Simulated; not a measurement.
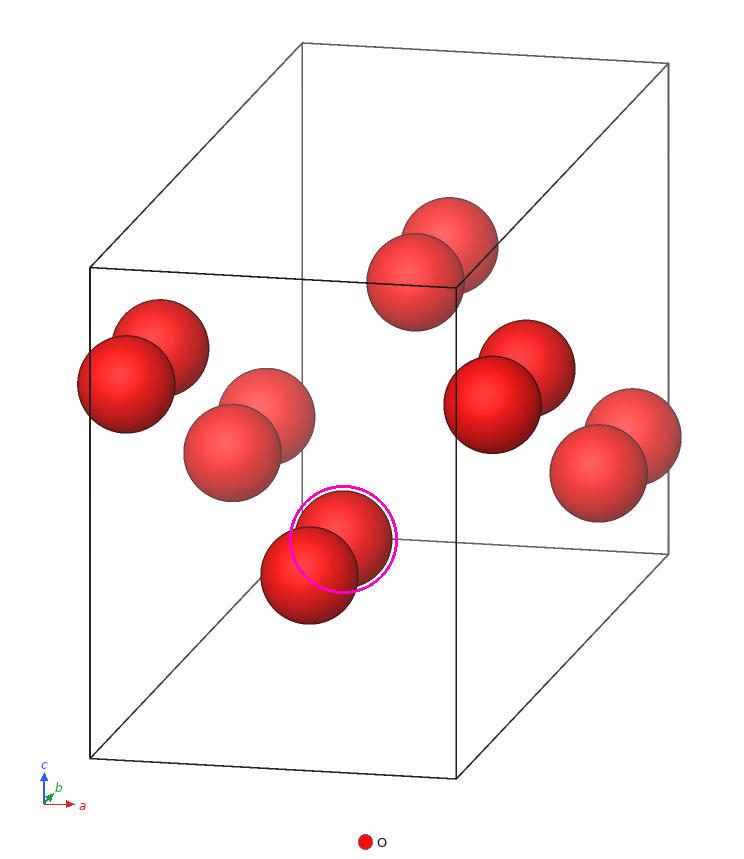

View slightly off an axis, drawn as a ball-and-stick model. Thin lines show the drawn cell (a repeat of the simulation cell), with boundary atoms drawn in all their periodic places.

Treated as bonds: O–O up to 1.53 Å (cut-off distances).

### Count the atoms in the cell.

8 (oxygen), counting shared atoms by their share.

### Identify the circled atom and its coordination.

It is an oxygen atom, bonded to one O.

### How do the bonded atoms link up through the crystal?

The bonds build separate O2 groups.

The cell started as a structure listed in the Materials Project. Earlier steps of the study may have refined or changed the cell and positions. A calculation with the program used it as input.

Cost: the run behind this (4 atoms in its input) took 92 s (wall time) on 2 threads of Arm Neoverse V1, with a peak memory of 0.6 GiB. The host was shared with other jobs. The program was a development build.
